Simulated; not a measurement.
## MoTe$_{2}$: single-point calculation (part 1 of 2)

The run: single-point calculation of MoTe$_{2}$ (36 atoms in the cell). Method and program: DFT PBE, scalar-relativistic, plane waves, PAW, no spin polarisation.

The structure derives from an entry of the Crystallography Open Database. Figures and captions count atoms from 1; the log counts them from 0 in places.

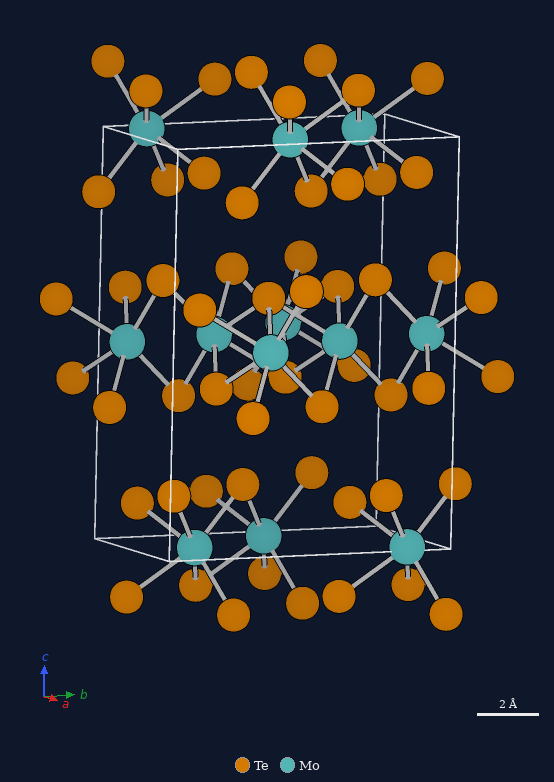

Fig. 1: The structure (ball-and-stick view of the cell of the calculation, seen slightly off an axis; bonded neighbours outside the cell are drawn too). An atom can appear more than once, as a periodic image.

### Input file
```yaml
crystal:
  lattice:
    - [-6.33, 3.469, 0.0]
    - [-6.33, -6.938, 0.0]
    - [-0.946795, 0.0, 13.827624]
  atoms:
    - { symbol: Te, position: [0.545466, 0.897733, 0.3516] }
    - { symbol: Te, position: [0.8788, 0.5644, 0.3516] }
    - { symbol: Te, position: [0.212134, 0.231067, 0.3516] }
    - { symbol: Te, position: [0.787866, 0.768933, 0.6484] }
    - { symbol: Te, position: [0.1212, 0.4356, 0.6484] }
    - { symbol: Te, position: [0.454534, 0.102267, 0.6484] }
    - { symbol: Te, position: [0.6908, 0.7204, 0.1045] }
    - { symbol: Te, position: [0.024134, 0.387067, 0.1045] }
    - { symbol: Te, position: [0.357466, 0.053733, 0.1045] }
    - { symbol: Te, position: [0.642534, 0.946267, 0.8955] }
    - { symbol: Te, position: [0.975866, 0.612933, 0.8955] }
    - { symbol: Te, position: [0.3092, 0.2796, 0.8955] }
    - { symbol: Te, position: [0.185334, 0.717667, 0.1486] }
    - { symbol: Te, position: [0.518666, 0.384333, 0.1486] }
    - { symbol: Te, position: [0.852, 0.051, 0.1486] }
    - { symbol: Te, position: [0.148, 0.949, 0.8514] }
    - { symbol: Te, position: [0.481334, 0.615667, 0.8514] }
    - { symbol: Te, position: [0.814666, 0.282333, 0.8514] }
    - { symbol: Te, position: [0.0458, 0.8979, 0.3955] }
    - { symbol: Te, position: [0.379134, 0.564567, 0.3955] }
    - { symbol: Te, position: [0.712466, 0.231233, 0.3955] }
    - { symbol: Te, position: [0.287534, 0.768767, 0.6045] }
    - { symbol: Te, position: [0.620866, 0.435433, 0.6045] }
    - { symbol: Te, position: [0.9542, 0.1021, 0.6045] }
    - { symbol: Mo, position: [0.7046, 0.9773, 0.5066] }
    - { symbol: Mo, position: [0.037934, 0.643967, 0.5066] }
    - { symbol: Mo, position: [0.371266, 0.310633, 0.5066] }
    - { symbol: Mo, position: [0.628734, 0.689367, 0.4934] }
    - { symbol: Mo, position: [0.962066, 0.356033, 0.4934] }
    - { symbol: Mo, position: [0.2954, 0.0227, 0.4934] }
    - { symbol: Mo, position: [0.961134, 0.855567, 0.0074] }
    - { symbol: Mo, position: [0.294466, 0.522233, 0.0074] }
    - { symbol: Mo, position: [0.6278, 0.1889, 0.0074] }
    - { symbol: Mo, position: [0.3722, 0.8111, 0.9926] }
    - { symbol: Mo, position: [0.705534, 0.477767, 0.9926] }
    - { symbol: Mo, position: [0.038866, 0.144433, 0.9926] }
basis:
  ecutwfc: 420
  fft_grid_basis: typed
kpoints:
  mp_grid: { grid: [2, 1, 1] }
hamiltonian:
  xc: pbe
  pseudopotentials: { kind: paw }
scf:
  occupations: { method: gaussian, width: 0.05 }
output:
  forces: true
  stress: false
  eigenvalues: true
  bader: false
  write_density: true
  volumetric_format: npy
```

Hardware: 8 threads of Intel Xeon (Sapphire Rapids), 32 GiB of memory available, shared host.

Launch command:
```bash
dft run input.yaml --threads 8 --pin off --max-ram 16384MiB --backend cpu --events-out ev --progress --plain --runs-dir out
```

### What the program printed
```
Warning: the atoms were moved onto the symmetric positions of the space group found under crystal.symmetry.tolerance 1.0e-5 (fractional; no operation is sought that the atoms, as they stand in a round, miss by more than twice it, and no atom is moved by as much as it), and the run uses the moved positions. Before a round's move an operation carried an atom to 1.27e-5 Å from where it should land, the largest such distance. Atom 0 (counting from 0) moved farthest, by 6.33e-6 Å; the longest move in fractions of the cell, of whichever atom, is 0.07 of the tolerance, in 1 round. To run the atoms as typed, lower crystal.symmetry.tolerance until the operations that they miss are no longer found, or set crystal.symmetry.detect: false (a key that needs symmetry detection or time reversal refuses this as the deck is read). The positions used, in the order of the run's atom list: position: [0.5454666666666667, 0.8977333333333334, 0.3516]; position: [0.8788, 0.5644, 0.3516]; position: [0.21213333333333334, 0.23106666666666667, 0.3516]; position: [0.7878666666666666, 0.7689333333333334, 0.6484]; position: [0.1212, 0.4356, 0.6484]; position: [0.45453333333333334, 0.10226666666666666, 0.6484]; position: [0.6908, 0.7204, 0.1045]; position: [0.02413333333333332, 0.38706666666666667, 0.1045]; position: [0.35746666666666665, 0.05373333333333337, 0.1045]; position: [0.6425333333333333, 0.9462666666666666, 0.8955]; position: [0.9758666666666667, 0.6129333333333333, 0.8955]; position: [0.3092, 0.2796, 0.8955]; position: [0.18533333333333332, 0.7176666666666667, 0.1486]; position: [0.5186666666666667, 0.38433333333333336, 0.1486]; position: [0.852, 0.051, 0.1486]; position: [0.148, 0.949, 0.8514]; position: [0.48133333333333334, 0.6156666666666667, 0.8514]; position: [0.8146666666666667, 0.2823333333333333, 0.8514]; position: [0.0458, 0.8979, 0.3955]; position: [0.3791333333333333, 0.5645666666666667, 0.3955]; position: [0.7124666666666667, 0.23123333333333335, 0.3955]; position: [0.28753333333333336, 0.7687666666666666, 0.6045]; position: [0.6208666666666667, 0.43543333333333334, 0.6045]; position: [0.9542, 0.1021, 0.6045]; position: [0.7046, 0.9773, 0.5066]; position: [0.03793333333333334, 0.6439666666666666, 0.5066]; position: [0.3712666666666667, 0.3106333333333333, 0.5066]; position: [0.6287333333333334, 0.6893666666666667, 0.4934]; position: [0.9620666666666666, 0.35603333333333337, 0.4934]; position: [0.2954, 0.0227, 0.4934]; position: [0.9611333333333334, 0.8555666666666666, 0.0074]; position: [0.2944666666666667, 0.5222333333333333, 0.0074]; position: [0.6278, 0.1889, 0.0074]; position: [0.3722, 0.8111, 0.9926]; position: [0.7055333333333333, 0.4777666666666667, 0.9926]; position: [0.038866666666666654, 0.14443333333333336, 0.9926];
Engine: dft, x86_64-unknown-linux-gnu
Pseudopotentials: kind: paw
Pseudopotential: Te, paw, valence charge 16, recommended cutoff 420 eV (normal), Te.paw
Pseudopotential: Mo, paw, valence charge 14, recommended cutoff 420 eV (normal), Mo.paw
Functional definition: PBE
  parameter kappa = 0.804
  parameter beta = 0.06672455060314922
  exchange = pbe_x(kappa = kappa, mu = beta*pi^2/3)
  correlation = pbe_c(beta = beta)
Crystal: 36 atoms, lattice volume = 910.913 Å³
Basis set: ecut = 420 eV, 17775 PW (Γ), exchange–correlation on 100×128×192 points (8 copies of the dense FFT grid, shifted against one another)
Bands: 332, of which v1, the nominal top of the filled ones, is band 276 counted from 1 (275 counted from 0)
Symmetry: 6 space group operations
Space group: P21/m (ITA 11), of the structure as read, at distance tolerance 9.7e-5 Å
k-points: 2
Non-local potential: Te, projectors of the file, l = 0: 2, l = 1: 2, l = 2: 2, l = 3: 2
Non-local potential: Mo, projectors of the file, l = 0: 3, l = 1: 2, l = 2: 2, l = 3: 1
PAW form: soft (Blöchl's): semilocal exchange-correlation on the pseudo side does not see the compensation charge
PAW one-centre angular grid: Te, 590 points (default); XC on 64 Gauss nodes
PAW one-centre angular grid: Mo, 590 points (default); XC on 64 Gauss nodes
Initial density: superposition of atomic densities (neutral atoms: chi_scale 0, normalization atom), corrected by the library's trained network
Initial wavefunctions: pseudopotential atomic-orbital guess
Functional: x = pbe(κ = 0.804, μ = 0.2195149727645171), c = pbe(β = 0.06672455060314922)
SCF iter   1: F=—  HF=-227000.228630 eV  |F-HF|=—  |Δ(HF+E_count)|=         —  Δρ=6.65e-3  dr2=8.98e-1  ethr=1.77e-3  ⟨swp⟩=6.0  Hψ=2391  notcnv=0  defer=15
preconditioner: auto → LDOS  [insulator: Δε(μ)=0.052 eV  Ē_g=7.188 eV  σ=0.050 eV  W_gap=0.53  n_scr=240 (ndim 8)  ℏωp=18.1 eV  f_vac=0.028  D(μ)=27.97/eV (n_scr^D=202)  ε∞_Penn≈7.3  β→1.0]
SCF iter   2: F=—  HF=-227000.232098 eV  |F-HF|=—  |Δ(HF+E_count)|=   3.47e-3  Δρ=4.08e-3  dr2=4.44e-1  ethr=1.63e-4  ⟨swp⟩=2.0  Hψ=945  notcnv=0  defer=98
SCF iter   3: F=—  HF=-227000.186743 eV  |F-HF|=—  |Δ(HF+E_count)|=   4.54e-2  Δρ=1.18e-3  dr2=3.59e-2  ethr=8.04e-5  ⟨swp⟩=2.0  Hψ=748  notcnv=0  defer=98
SCF iter   4: F=—  HF=-227000.183916 eV  |F-HF|=—  |Δ(HF+E_count)|=   2.83e-3  Δρ=3.00e-4  dr2=5.36e-3  ethr=6.50e-6  ⟨swp⟩=2.0  Hψ=731  notcnv=0  defer=98
SCF iter   5: F=—  HF=-227000.183710 eV  |F-HF|=—  |Δ(HF+E_count)|=   2.05e-4  Δρ=1.29e-4  dr2=1.56e-3  ethr=9.71e-7  ⟨swp⟩=1.5  Hψ=573  notcnv=0  defer=98
SCF iter   6: F=—  HF=-227000.183629 eV  |F-HF|=—  |Δ(HF+E_count)|=   8.18e-5  Δρ=7.46e-5  dr2=4.34e-4  ethr=2.82e-7  ⟨swp⟩=1.5  Hψ=567  notcnv=0  defer=98
SCF iter   7: F=—  HF=-227000.183485 eV  |F-HF|=—  |Δ(HF+E_count)|=   1.44e-4  Δρ=3.52e-5  dr2=7.10e-5  ethr=7.86e-8  ⟨swp⟩=2.0  Hψ=695  notcnv=0  defer=98
SCF iter   8: F=—  HF=-227000.183339 eV  |F-HF|=—  |Δ(HF+E_count)|=   1.46e-4  Δρ=1.85e-5  dr2=8.74e-6  ethr=1.29e-8  ⟨swp⟩=1.5  Hψ=665  notcnv=0  defer=98
SCF iter   9: F=—  HF=-227000.183338 eV  |F-HF|=—  |Δ(HF+E_count)|=   1.18e-6  Δρ=6.81e-6  dr2=9.00e-7  ethr=1.58e-9  ⟨swp⟩=2.0  Hψ=761  notcnv=0  defer=98
SCF iter  10: F=—  HF=-227000.183338 eV  |F-HF|=—  |Δ(HF+E_count)|=   9.73e-8  Δρ=3.07e-6  dr2=2.05e-7  ethr=1.63e-10  ⟨swp⟩=2.0  Hψ=755  notcnv=0  defer=98
SCF iter  11: F=-227000.183338 eV  HF=-227000.183338 eV  |F-HF|=3.58e-8  |Δ(HF+E_count)|=   1.24e-8  Δρ=1.24e-6  dr2=4.09e-8  ethr=1.81e-11  ⟨swp⟩=11.0  Hψ=2990  notcnv=0
SCF 1 converged in 11 iterations: F = -227000.183338 eV  dr2 = 4.09e-8
  greatest PAW one-centre occupation: 0.998 electrons in one spin orbital (limit 2), on the Mo atom at site 35 (counted from 0), in its partial waves of l = 0
```

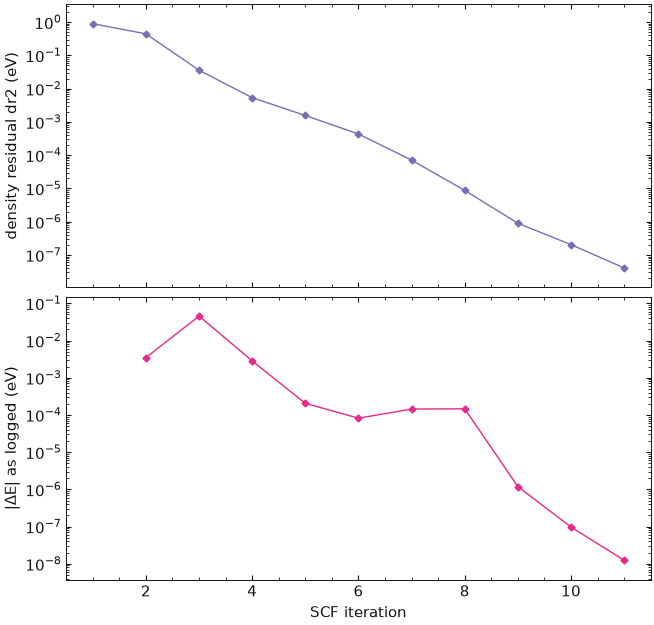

Fig. 2: Convergence of the self-consistent field: density residual dr2 and size of the energy change against the SCF iteration. The residual falls at every step.

```
SCF converged after 11 iterations
Free energy (F): -227000.183338 eV
Harris-Foulkes:  -227000.183338 eV  (|F-HF|=3.58e-8)
Internal energy: -227000.131584 eV  (E = F + TS)
E sigma→0 (E₀):  -227000.157461 eV
Entropy (-TS):   -0.051754 eV (-1.438 meV/atom)
Fermi energy:    12.612760 eV
--- Per-component energies (eV) ---
  E_band       = -6994.810894
  E_kinetic    = 9651.302722
  E_local      = -45570.483005  (includes V_loc(G=0)·N_el)
  E_nonlocal   = -5720.669190
  E_hartree    = 25382.851754
  E_xc         = -5195.076306
  E_vxc        = -5262.073862  (∫ρ·V_xc dr)
  E_paw        = -150320.811525  (= ΣΔE_a)
  E_vpaw       = -10858.583583  (= ΣTr[D̂ρ^β])
  E_aug_tail   = -0.003877  (compensation charges beyond the density's cutoff)
  E_ewald      = -55227.242156
  E_smearing   = -0.051754  (= −TS)
  E_closure    = 0.000000  (closes the sum)
  Σ components = -227000.183338   (vs F -227000.183338, Δ=0.00e0)
```

The run behind this (36 atoms in its input) took 5 s of wall time on 8 threads of Intel Xeon Platinum 8488C (Sapphire Rapids). The machine was shared with other jobs. The program was a development build.
